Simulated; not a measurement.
```yaml
crystal:
  lattice:
    - [-4.54848, -4.54848, 4.54848]
    - [4.54848, 4.54848, 4.54848]
    - [-4.54848, 4.54848, -4.54848]
  atoms:
    - { symbol: Co, position: [0.74885, 0.49763, 0.74736] }
    - { symbol: Ga, position: [0.99683, 0.49771, 0.49751] }
    - { symbol: Ga, position: [0.74891, 0.74563, 0.49751] }
    - { symbol: Ga, position: [0.24890, 0.49769, 0.24753] }
    - { symbol: Ga, position: [0.99888, 0.74769, 0.24541] }
    - { symbol: Ga, position: [0.74889, 0.99771, 0.24755] }
    - { symbol: Ga, position: [0.49888, 0.49769, 0.99543] }
    - { symbol: Ga, position: [0.24680, 0.74771, 0.99754] }
    - { symbol: Ga, position: [0.99890, 0.99560, 0.99754] }
    - { symbol: Ga, position: [0.74888, 0.24767, 0.99544] }
    - { symbol: Ga, position: [0.49890, 0.74560, 0.74755] }
    - { symbol: Ga, position: [0.24889, 0.99769, 0.74753] }
    - { symbol: Ga, position: [0.99680, 0.24770, 0.74755] }
    - { symbol: Ga, position: [0.50097, 0.99977, 0.49964] }
    - { symbol: Ga, position: [0.25097, 0.24978, 0.49963] }
    - { symbol: Ga, position: [0.50097, 0.24979, 0.24961] }
    - { symbol: N, position: [0.00414, 0.75295, 0.00278] }
    - { symbol: N, position: [0.24861, 0.74822, 0.74754] }
    - { symbol: N, position: [0.99941, 0.99741, 0.74754] }
    - { symbol: N, position: [0.49839, 0.74688, 0.49702] }
    - { symbol: N, position: [0.24917, 0.99798, 0.49833] }
    - { symbol: N, position: [0.99808, 0.24720, 0.49703] }
    - { symbol: N, position: [0.74889, 0.74821, 0.24723] }
    - { symbol: N, position: [0.49970, 0.99800, 0.24785] }
    - { symbol: N, position: [0.24919, 0.24851, 0.24784] }
    - { symbol: N, position: [0.99940, 0.49769, 0.24722] }
    - { symbol: N, position: [0.74890, 0.99741, 0.99806] }
    - { symbol: N, position: [0.49838, 0.24718, 0.99673] }
    - { symbol: N, position: [0.24861, 0.49771, 0.99805] }
    - { symbol: N, position: [0.74888, 0.24241, 0.74754] }
    - { symbol: N, position: [0.49363, 0.49769, 0.74753] }
    - { symbol: N, position: [0.74890, 0.49771, 0.49225] }
```

Spin-polarised.

Computed with DFT PBE, scalar-relativistic, plane waves, PAW.

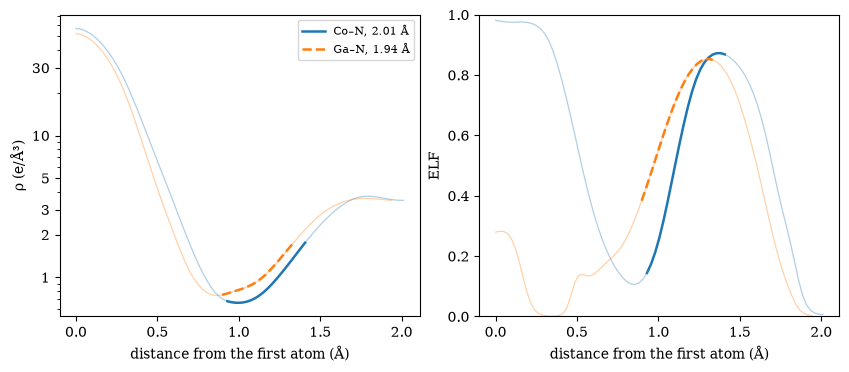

Ga₁₅CoN₁₆ (cell charge −1, with a compensating background) (cell with a defect). Valence electron density and ELF along straight lines between neighbouring atoms. Thin, pale parts lie inside the atomic spheres.

Core electrons are frozen (PAW), and the valence fields are smoothed inside the atomic spheres.

Question: Compare the contacts.

Answer: Co–N (2.01 Å): ρ is about 0.66 e/Å³ halfway; the ELF peaks at about 0.85 in the valence shell of N, 0.6 Å from its nucleus, and is about 0.25 at the midpoint.
Ga–N (1.94 Å): ρ at the midpoint is about 0.8 e/Å³; the ELF peaks at about 0.85 in the valence shell of N, 0.6 Å from its nucleus, and is about 0.50 at the midpoint.

Time and hardware: the PBE relaxation behind this (32 atoms in its input) took 2.7 min on 4 threads of Arm Neoverse V1, with a peak memory of 1.7 GiB. Launch command: `dft run input.yaml --threads 4 --pin off --max-ram 10240MiB --backend cpu --events-out ev --progress --plain --runs-dir out`. The host was shared, and the program was a development build.
